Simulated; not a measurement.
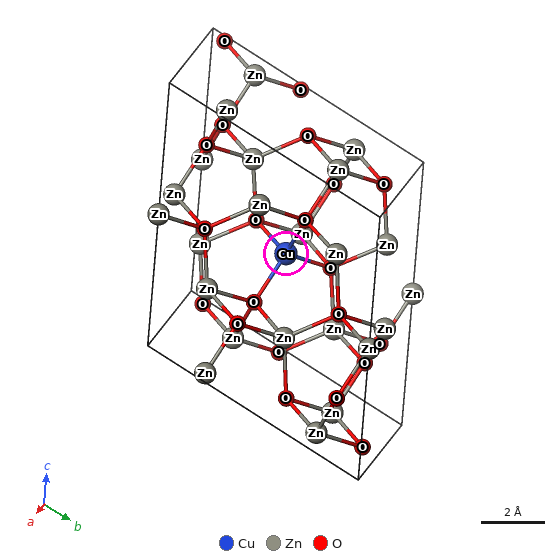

We look at a ball-and-stick model of the crystal slightly off an axis. The edges of the supercell are marked. The host is ZnO, in a cell of 32 sites, and the cell carries a charge of +1. A ring marks the defect's site.

> How does this supercell depart from the perfect host?

Copper on a zinc site (a substitutional impurity). It is bonded to four O in a distorted tetrahedral arrangement at about 1.9 Å.

Run with DFT PBE, scalar-relativistic, plane waves, PAW and these settings: a kinetic-energy cutoff of 420 eV, 2×2×2 k-mesh, Gaussian smearing of 0.01 eV, collinear spins.

> Does the calculation give a net moment?

Yes, a net moment of 1.9 μB per cell in this solution.

The atoms were relaxed in the host's cell with DFT PBE, scalar-relativistic, plane waves, PAW.

Run time: the PBE relaxation behind this (32 atoms in its input) needed 46 s (wall time) on 4 threads of Intel Xeon Platinum 8259CL (Skylake/Cascade Lake), with a peak memory of 2.1 GiB. The machine was shared, and the program was a development build.
